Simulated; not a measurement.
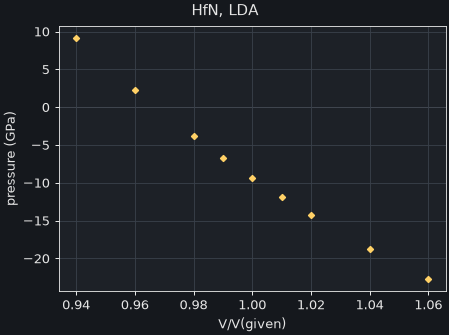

Plotted: pressure against V/V(given) for HfN, space group Fm-3m (No. 225).

Structure:
```yaml
crystal:
  lattice:
    - [0.00000, 2.25900, 2.25900]
    - [2.25900, 0.00000, 2.25900]
    - [2.25900, 2.25900, 0.00000]
  atoms:
    - { symbol: Hf, position: [0.00000, 0.00000, 0.00000] }
    - { symbol: N, position: [0.50000, 0.50000, 0.50000] }
```

How it was computed, with an electronic-structure code: periodic Kohn-Sham DFT of a crystal at fixed atoms, scaled to the stated factor times the given cell; pressure positive in compression. Level: LDA.

method frozen-core PAW; relativity scalar; k mesh 10×10×10; occupations Fermi–Dirac; smearing width 0.03 eV; wave cutoff 420 eV; PAW set soft_2.

V(given) is 11.53 Å³/atom.

Tabulate the plotted points.

```tsv
V/V(given)	pressure (GPa)
0.94	9.1
0.96	2.3
0.98	-3.9
0.99	-6.7
1.00	-9.4
1.01	-11.9
1.02	-14.3
1.04	-18.7
1.06	-22.7
```

Caveats: PAW files made with PBE; no spin-orbit coupling on heavy atoms.

Run times: 9 timed runs behind this (inputs of 2 atoms) took 2 to 9.3 s of wall time each (median 2.3 s), on one thread of Intel Xeon 6975P-C (Granite Rapids). The hosts were shared, so the times are rough. The program was a development build.
